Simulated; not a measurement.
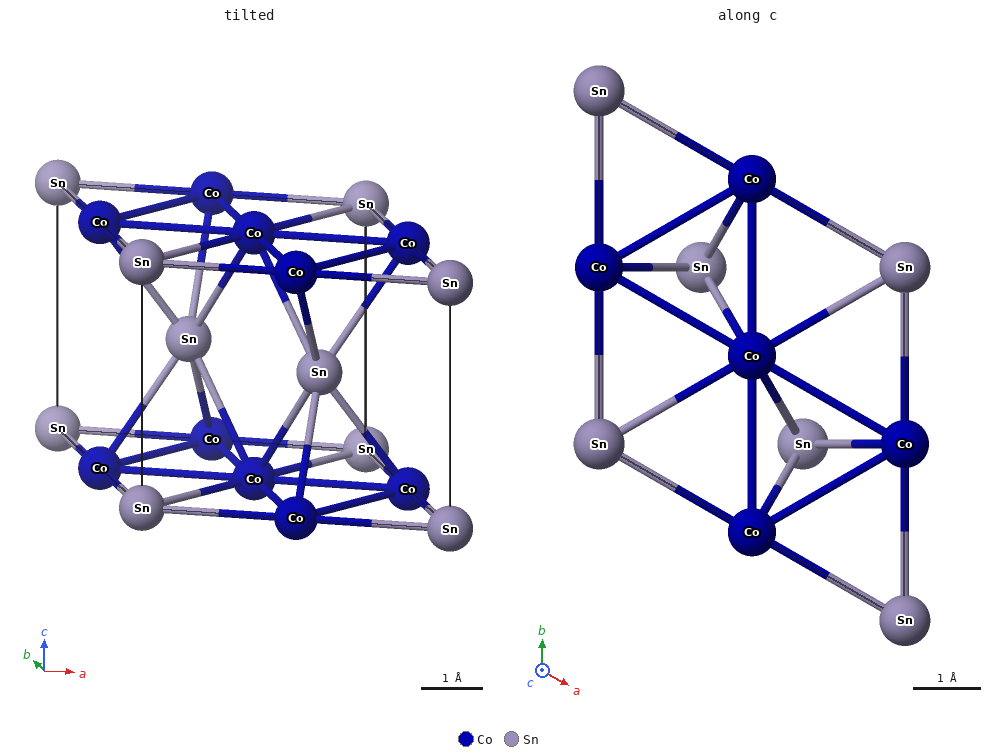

The crystal in a ball-and-stick representation, seen slightly off an axis and along the c axis. The lines enclose the conventional unit cell; boundary atoms appear with their images. Cell: a = 5.30 Å, b = 5.30 Å, c = 4.23 Å, α = 90.00°, β = 90.00°, γ = 120.00°.

The initial geometry was a structure listed in the Materials Project. Earlier steps of the study may have refined or changed the cell and positions. A calculation with the program used it as input.

Explain the picture.

Answer. It has the composition CoSn. It belongs to space group P6/mmm (No. 191) and has a primitive hexagonal lattice. The cell holds 6 atoms (3 Co, 3 Sn), Z = 3. Each Co is bonded to six Sn and four Co (about 2.6 Å to Sn, 2.6 Å to Co). The coordination shell of Sn holds six Co at about 2.6 Å. Some metal-metal contacts may not be counted. The bonds build a three-dimensional framework.

Electronic-structure method: DFT PBE, scalar-relativistic, plane waves, PAW. Parameters: cutoff 420 eV, k-mesh 12×12×8, Gaussian smearing of 0.1 eV, no spin polarisation (a spin-restricted run, not always the ground state).

What does the calculation say: metal or gapped?

Answer. No gap: in this calculation bands cross the Fermi level.

How are the electrons shared out in a Bader analysis?

Answer. Co -0.32 e; Sn +0.28 to +0.39 e.

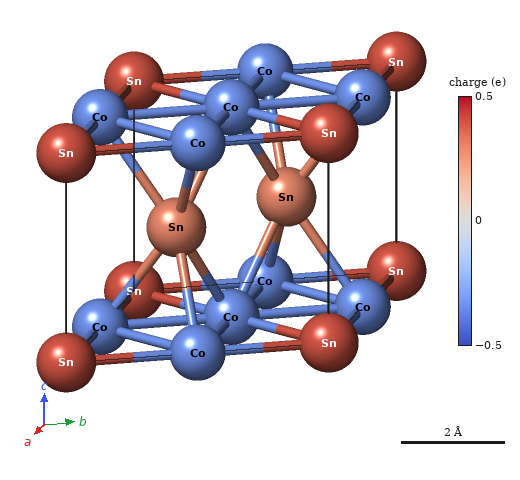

The atoms coloured by those charges. The run's cell of 6 atoms is drawn.

Has the structure come to rest?

Answer. Yes. All forces vanish to within 0.01 eV/Å. The pressure is 0.0 GPa, close to zero.

Timing: a run of the PBE single point behind this (6 atoms in its input) took 2 min of wall time on one thread of AMD EPYC 7R32 (Zen 2). Launch command: `dft run input.yaml --threads 1 --pin off --max-ram 2560MiB --backend cpu --events-out ev --progress --plain --runs-dir out`. The host was shared, and the program was a development build.
